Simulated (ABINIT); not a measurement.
# Ta₂C: optical-spectrum calculation (part 2 of 2)

Ta₂C (P-3m1, 3 atoms in the cell); Kohn-Sham DFT of a periodic cell, PBEsol, PseudoDojo NC SR PBEsol v0.4.1 standard, no spin polarisation (ABINIT 10.8.3); cutoff 1006.82 eV, 12×12×8 k-mesh, fermi-dirac of 0.05 eV. The structure derives from an entry of the Crystallography Open Database.

Geometry of the input (Å; fractional positions):
```
3.1059  0.0000  0.0000
-1.5530  2.6898  0.0000
0.0000  0.0000  4.9464
Ta 0.6667  0.3333  0.7480
Ta 0.3333  0.6667  0.2520
C  0.0000  0.0000  0.0000
```

### Log, continued
```
--- !ResultsGS
iteration_state: {dtset: 1, }
comment   : Summary of ground state results
lattice_vectors:
- [  5.8693004,   0.0000000,   0.0000000, ]
- [ -2.9346502,   5.0829632,   0.0000000, ]
- [  0.0000000,   0.0000000,   9.3473413, ]
lattice_lengths: [   5.86930,    5.86930,    9.34734, ]
lattice_angles: [ 90.000,  90.000, 120.000, ] # degrees, (23, 13, 12)
lattice_volume:   2.7886333E+02
convergence: {deltae: -1.847E-12, res2:  2.743E-13, residm:  8.335E-04, diffor: null, }
etotal    :  -1.36241663E+02
entropy   :   0.00000000E+00
fermie    :   4.97524899E-01
cartesian_stress_tensor: # hartree/bohr^3
- [  1.04583240E-04,   0.00000000E+00,   0.00000000E+00, ]
- [  0.00000000E+00,   1.04583240E-04,   0.00000000E+00, ]
- [  0.00000000E+00,   0.00000000E+00,   1.18294715E-04, ]
pressure_GPa:  -3.2114E+00
xred      :
- [  6.6667E-01,   3.3333E-01,   7.4799E-01, Ta]
- [  3.3333E-01,   6.6667E-01,   2.5201E-01, Ta]
- [  0.0000E+00,   0.0000E+00,   0.0000E+00,  C]
cartesian_forces: # hartree/bohr
- [  7.64612774E-29,  -4.41449391E-29,  -2.74343788E-04, ]
- [ -6.11690219E-29,  -1.76579756E-29,   2.74343788E-04, ]
- [ -1.52922555E-29,   6.18029147E-29,  -0.00000000E+00, ]
force_length_stats: {min:   6.36667365E-29, max:   2.74343788E-04, mean:   1.82895859E-04, }
...

 Integrated electronic density in atomic spheres:
 ------------------------------------------------
 Atom  Sphere_radius  Integrated_density
    1        2.00000          9.21946992
    2        2.00000          9.21946992
    3        2.00000          4.13047138
================================================================================

 ----iterations are completed or convergence reached----

 Mean square residual over all n,k,spin=   29.579E-07; max=  83.353E-05
 reduced coordinates (array xred) for    3 atoms
       0.666666666667      0.333333333333      0.747990000000
       0.333333333333      0.666666666667      0.252010000000
       0.000000000000      0.000000000000      0.000000000000
 rms dE/dt=  1.2089E-03; max dE/dt=  2.5644E-03; dE/dt below (all hartree)
    1      -0.000000000000      0.000000000000      0.002564385024
    2       0.000000000000      0.000000000000     -0.002564385024
    3       0.000000000000      0.000000000000      0.000000000000

 cartesian coordinates (angstrom) at end:
    1      1.55295000000000     0.89659610055414     3.69985773600000
    2     -0.00000000000000     1.79319220110828     1.24654226400000
    3      0.00000000000000     0.00000000000000     0.00000000000000

 cartesian forces (hartree/bohr) at end:
    1      0.00000000000000    -0.00000000000000    -0.00027434378819
    2     -0.00000000000000    -0.00000000000000     0.00027434378819
    3     -0.00000000000000     0.00000000000000    -0.00000000000000
 frms,max,avg= 1.2932690E-04 2.7434379E-04   0.000E+00  0.000E+00  0.000E+00 h/b

 cartesian forces (eV/Angstrom) at end:
    1      0.00000000000000    -0.00000000000000    -0.01410732479743
    2     -0.00000000000000    -0.00000000000000     0.01410732479743
    3     -0.00000000000000     0.00000000000000    -0.00000000000000
 frms,max,avg= 6.6502567E-03 1.4107325E-02   0.000E+00  0.000E+00  0.000E+00 e/A
 length scales=  5.869300374457  5.869300374457  9.347341309190 bohr
              =  3.105900000000  3.105900000000  4.946400000000 angstroms
 Fermi (or HOMO) energy (hartree) =   0.49752   Average Vxc (hartree)=  -0.49073
 Eigenvalues (hartree) for nkpt= 124  k points:
 kpt#   1, nband= 19, wtk=  0.00174, kpt=  0.0000  0.0000  0.0625 (reduced coord)
  -1.99538   -1.99295   -0.78101   -0.75609   -0.75609   -0.75209   -0.75209   -0.74945
   0.02133    0.24462    0.36443    0.36443    0.38681    0.49467    0.51430    0.51430
   0.54001    0.54001    0.58700
      occupation numbers for kpt#   1
   2.00000    2.00000    2.00000    2.00000    2.00000    2.00000    2.00000    2.00000
   2.00000    2.00000    2.00000    2.00000    2.00000    1.65085    0.00022    0.00022
   0.00000    0.00000    0.00000
 prteigrs : prtvol=0 or 1, do not print more k-points.

--- !EnergyTerms
iteration_state     : {dtset: 1, }
comment             : Components of total free energy in Hartree
kinetic             :  3.82571182289197E+01
hartree             :  1.57795029054750E+01
xc                  : -3.15488115875356E+01
Ewald energy        : -1.04297572758760E+02
psp_core            :  5.13850694877348E+00
local_psp           : -6.84647281008490E+01
non_local_psp       :  8.89451762200881E+00
internal            : -1.36241466741967E+02
'-kT*entropy'       : -1.96453346954258E-04
total_energy        : -1.36241663195314E+02
total_energy_eV     : -3.70732452000254E+03
band_energy         : -1.24962978968493E+01
...

 Cartesian components of stress tensor (hartree/bohr^3)
  sigma(1 1)=  1.04583240E-04  sigma(3 2)=  0.00000000E+00
  sigma(2 2)=  1.04583240E-04  sigma(3 1)=  0.00000000E+00
  sigma(3 3)=  1.18294715E-04  sigma(2 1)=  0.00000000E+00

-Cartesian components of stress tensor (GPa)         [Pressure= -3.2114E+00 GPa]
- sigma(1 1)=  3.07694516E+00  sigma(3 2)=  0.00000000E+00
- sigma(2 2)=  3.07694514E+00  sigma(3 1)=  0.00000000E+00
- sigma(3 3)=  3.48035068E+00  sigma(2 1)=  0.00000000E+00

================================================================================
== DATASET  2 ==================================================================

--- !DatasetInfo
iteration_state: {dtset: 2, }
dimensions: {natom: 3, nkpt: 124, mband: 25, nsppol: 1, nspinor: 1, nspden: 1, mpw: 3018, }
cutoff_energies: {ecut:  37.0, pawecutdg:  -1.0, }
electrons: {nelect:   3.00000000E+01, charge:   0.00000000E+00, occopt:   3.00000000E+00, tsmear:   1.83746611E-03, }
meta: {optdriver: 0, ionmov: 0, optcell: 0, iscf: -3, paral_kgb: 0, }
...

 mkfilename : getden/=0, take file _DEN from output of DATASET   1.

 Real(R)+Recip(G) space primitive vectors, cartesian coordinates (Bohr,Bohr^-1):
 R(1)=  5.8693004  0.0000000  0.0000000  G(1)=  0.1703781  0.0983678  0.0000000
 R(2)= -2.9346502  5.0829632  0.0000000  G(2)=  0.0000000  0.1967356  0.0000000
 R(3)=  0.0000000  0.0000000  9.3473413  G(3)=  0.0000000  0.0000000  0.1069823
 Unit cell volume ucvol=  2.7886333E+02 bohr^3
 Angles (23,13,12)=  9.00000000E+01  9.00000000E+01  1.20000000E+02 degrees

 getcut: wavevector=  0.0000  0.0000  0.0000  ngfft=  36  36  54
         ecut(hartree)=     37.000   => boxcut(ratio)=   2.10979
--------------------------------------------------------------------------------

================================================================================

--- !BeginCycle
iteration_state: {dtset: 2, }
solver: {iscf: -3, nstep: 120, nline: 4, wfoptalg: 0, }
tolerances: {tolwfr: 1.00E-12, }
...

     iter   Etot(hartree)      deltaE(h)  residm     vres2
 Non-SCF case, kpt    1 (  0.00000  0.00000  0.06250), residuals and eigenvalues=
  1.55E-13  8.47E-13  2.43E-13  2.54E-13  3.57E-13  9.78E-14  2.52E-13  2.46E-13
  4.46E-13  7.90E-13  4.39E-13  4.51E-13  2.31E-13  7.30E-13  6.79E-13  1.22E-13
  2.90E-13  2.85E-13  1.56E-13  4.35E-13  3.49E-13  1.84E-13  3.66E-10  3.26E-09
  9.36E-07
 -1.9954E+00 -1.9929E+00 -7.8101E-01 -7.5609E-01 -7.5609E-01 -7.5209E-01
 -7.5209E-01 -7.4945E-01  2.1326E-02  2.4462E-01  3.6443E-01  3.6443E-01
  3.8681E-01  4.9467E-01  5.1430E-01  5.1430E-01  5.4001E-01  5.4001E-01
  5.8700E-01  5.8700E-01  6.0537E-01  7.6279E-01  8.1150E-01  8.1150E-01
  8.9130E-01
 prteigrs : prtvol=0 or 1, do not print more k-points.

--- !ResultsGS
iteration_state: {dtset: 2, }
comment   : Summary of ground state results
lattice_vectors:
- [  5.8693004,   0.0000000,   0.0000000, ]
- [ -2.9346502,   5.0829632,   0.0000000, ]
- [  0.0000000,   0.0000000,   9.3473413, ]
lattice_lengths: [   5.86930,    5.86930,    9.34734, ]
lattice_angles: [ 90.000,  90.000, 120.000, ] # degrees, (23, 13, 12)
lattice_volume:   2.7886333E+02
convergence: {deltae:  0.000E+00, res2:  0.000E+00, residm:  9.981E-13, diffor:  0.000E+00, }
etotal    :  -1.36241663E+02
entropy   :   0.00000000E+00
fermie    :   4.97524899E-01
cartesian_stress_tensor: null
pressure_GPa: null
xred      :
- [  6.6667E-01,   3.3333E-01,   7.4799E-01, Ta]
- [  3.3333E-01,   6.6667E-01,   2.5201E-01, Ta]
- [  0.0000E+00,   0.0000E+00,   0.0000E+00,  C]
cartesian_forces: null
force_length_stats: {min: null, max: null, mean: null, }
...

 Integrated electronic density in atomic spheres:
 ------------------------------------------------
 Atom  Sphere_radius  Integrated_density
    1        2.00000          9.21946990
    2        2.00000          9.21946990
    3        2.00000          4.13047137
================================================================================

 ----iterations are completed or convergence reached----

 Mean square residual over all n,k,spin=   44.821E-14; max=  99.807E-14
 reduced coordinates (array xred) for    3 atoms
       0.666666666667      0.333333333333      0.747990000000
       0.333333333333      0.666666666667      0.252010000000
       0.000000000000      0.000000000000      0.000000000000

 cartesian coordinates (angstrom) at end:
    1      1.55295000000000     0.89659610055414     3.69985773600000
    2     -0.00000000000000     1.79319220110828     1.24654226400000
    3      0.00000000000000     0.00000000000000     0.00000000000000
 length scales=  5.869300374457  5.869300374457  9.347341309190 bohr
              =  3.105900000000  3.105900000000  4.946400000000 angstroms
 Eigenvalues (hartree) for nkpt= 124  k points:
 kpt#   1, nband= 25, wtk=  0.00174, kpt=  0.0000  0.0000  0.0625 (reduced coord)
  -1.99538   -1.99295   -0.78101   -0.75609   -0.75609   -0.75209   -0.75209   -0.74945
   0.02133    0.24462    0.36443    0.36443    0.38681    0.49467    0.51430    0.51430
   0.54001    0.54001    0.58700    0.58700    0.60537    0.76279    0.81150    0.81150
   0.89130
      occupation numbers for kpt#   1
   2.00000    2.00000    2.00000    2.00000    2.00000    2.00000    2.00000    2.00000
   2.00000    2.00000    2.00000    2.00000    2.00000    1.65085    0.00022    0.00022
   0.00000    0.00000    0.00000    0.00000    0.00000    0.00000    0.00000    0.00000
   0.00000
 prteigrs : prtvol=0 or 1, do not print more k-points.

--- !EnergyTerms
iteration_state     : {dtset: 2, }
comment             : Components of total free energy in Hartree
kinetic             :  3.82571180329041E+01
hartree             :  1.57795029054750E+01
xc                  : -3.15488115875356E+01
Ewald energy        : -1.04297572758760E+02
psp_core            :  5.13850694877348E+00
local_psp           : -6.84647281008490E+01
non_local_psp       :  8.89451767906797E+00
internal            : -1.36241466880924E+02
'-kT*entropy'       : -1.96453349658569E-04
total_energy        : -1.36241663334273E+02
...

--- !EnergyTermsDC
iteration_state     : {dtset: 2, }
comment             : '"Double-counting" decomposition of free energy'
band_energy         : -1.24962979247460E+01
Ewald energy        : -1.04297572758760E+02
psp_core            :  5.13850694877348E+00
xc_dc               : -2.45861030072235E+01
internal            : -1.36241466741956E+02
'-kT*entropy'       : -1.96453349658569E-04
total_energy_dc     : -1.36241663195305E+02
...

================================================================================
== DATASET  3 ==================================================================

--- !DatasetInfo
iteration_state: {dtset: 3, }
dimensions: {natom: 3, nkpt: 124, mband: 21, nsppol: 1, nspinor: 1, nspden: 1, mpw: 3018, }
cutoff_energies: {ecut:  37.0, pawecutdg:  -1.0, }
electrons: {nelect:   3.00000000E+01, charge:   0.00000000E+00, occopt:   3.00000000E+00, tsmear:   1.83746611E-03, }
meta: {optdriver: 8, wfk_task: 7, }
...

 mkfilename : getwfk/=0, take file _WFK from output of DATASET   2.

--------------------------------------------------------------------------------

 Computation of velocity matrix elements (DDK)

 Parameters extracted from the Abinit header:
    ecut:     37.0
    nkpt:    1152
    mband:   25
    nsppol:  1
    nspinor: 1
    useylm:  0
    inclvkb: 2
    bmin: 1, bmax: 25
    Computing diagonal and off-diagonal matrix elements
    Between band index bmin: 1, bmax: 25

== END DATASET(S) ==============================================================
================================================================================

 -outvars: echo values of variables after computation  --------
            acell      5.8693003745E+00  5.8693003745E+00  9.3473413092E+00 Bohr
           etotal1    -1.3624166320E+02
           etotal2    -1.3624166320E+02
           etotal3     0.0000000000E+00
            fcart1     7.6461277363E-29 -4.4144939067E-29 -2.7434378819E-04
                      -6.1169021891E-29 -1.7657975627E-29  2.7434378819E-04
                      -1.5292255473E-29  6.1802914694E-29 -0.0000000000E+00
            fcart3     0.0000000000E+00  0.0000000000E+00  0.0000000000E+00
                       0.0000000000E+00  0.0000000000E+00  0.0000000000E+00
                       0.0000000000E+00  0.0000000000E+00  0.0000000000E+00
            rprim      1.0000000000E+00  0.0000000000E+00  0.0000000000E+00
                      -5.0000000000E-01  8.6602540380E-01  0.0000000000E+00
                       0.0000000000E+00  0.0000000000E+00  1.0000000000E+00
           strten1     1.0458324019E-04  1.0458323952E-04  1.1829471531E-04
                       0.0000000000E+00  0.0000000000E+00  0.0000000000E+00
           strten3     0.0000000000E+00  0.0000000000E+00  0.0000000000E+00
                       0.0000000000E+00  0.0000000000E+00  0.0000000000E+00
           xangst      1.5529500000E+00  8.9659610055E-01  3.6998577360E+00
                      -3.4047871728E-17  1.7931922011E+00  1.2465422640E+00
                       0.0000000000E+00  0.0000000000E+00  0.0000000000E+00
             xred      6.6666666667E-01  3.3333333333E-01  7.4799000000E-01
                       3.3333333333E-01  6.6666666667E-01  2.5201000000E-01
                       0.0000000000E+00  0.0000000000E+00  0.0000000000E+00
 Calculation completed.
```

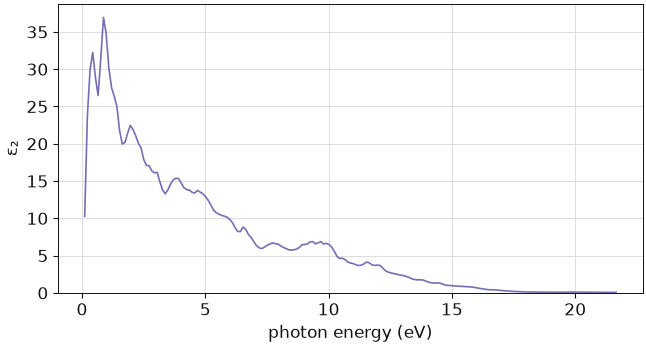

**Figure 1.** Imaginary part of the dielectric function (first component that the program prints). The highest peak, 37.0, lies at 0.87 eV.
